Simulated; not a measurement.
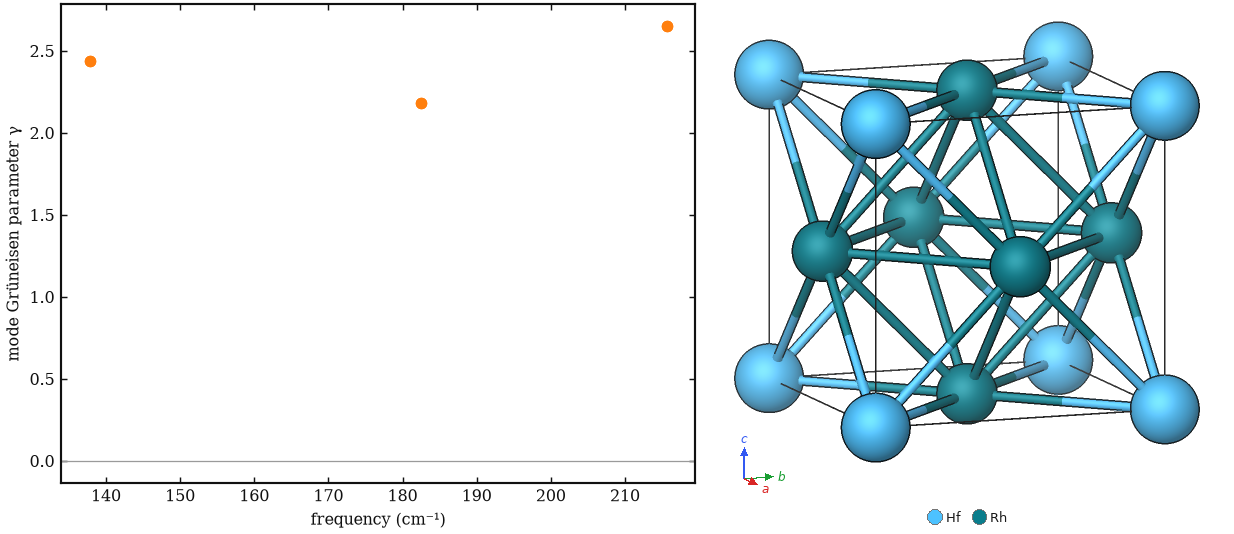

The figure shows the mode Grüneisen parameters against frequency for HfRh₃, space group Pm-3m (No. 221). The cell is drawn beside the plot.

The given structure:
```
CELL_PARAMETERS angstrom
3.86670 0.00000 0.00000
0.00000 3.86670 0.00000
0.00000 0.00000 3.86670
ATOMIC_POSITIONS crystal
Hf 0.00000 0.00000 0.00000
Rh 0.00000 0.50000 0.50000
Rh 0.50000 0.00000 0.50000
Rh 0.50000 0.50000 0.00000
```

Computed with an electronic-structure code: mode Grüneisen parameters, minus d ln(frequency) over d ln(volume), from cells at 0.98 and 1.02 times the rest volume with shape and atoms relaxed, modes matched by rank; plane waves with PAW datasets, Γ-centred k mesh. Level: LDA, no spin polarisation.

| setting | value |
| --- | --- |
| wave cutoff | 420 eV |
| k mesh | 12×12×12 |
| occupations | Fermi–Dirac |
| smearing width | 0.15 eV |
| phonon method | linear response |
| q mesh | 1×1×1 |

What range do the mode Grüneisen parameters cover, and does any mode soften under pressure?

They run from 2.18 to 2.65; none is negative, so every mode shown stiffens under compression.

Note: metal sensitive to the k mesh.

The computed values:

| at | frequency (cm⁻¹) | γ |
| --- | --- | --- |
| (0 0 0) | 137.8 | 2.44 |
| (0 0 0) | 137.8 | 2.44 |
| (0 0 0) | 137.8 | 2.44 |
| (0 0 0) | 182.5 | 2.18 |
| (0 0 0) | 182.5 | 2.18 |
| (0 0 0) | 182.5 | 2.18 |
| (0 0 0) | 215.6 | 2.65 |
| (0 0 0) | 215.6 | 2.65 |
| (0 0 0) | 215.6 | 2.65 |

Wall-clock times: LDA single point (2 runs, 4 atoms), 3.6 to 3.7 s each; LDA cell relaxation (4 atoms), 75 s; LDA phonon run (3 runs), 3.2 to 15 min each. They ran on one thread of AMD EPYC 9R45 (Zen 5) or Intel Xeon Platinum 8259CL (Skylake/Cascade Lake). The times give a sense of scale, and aren't a controlled comparison. The hosts were shared with other jobs. The program was a development build.
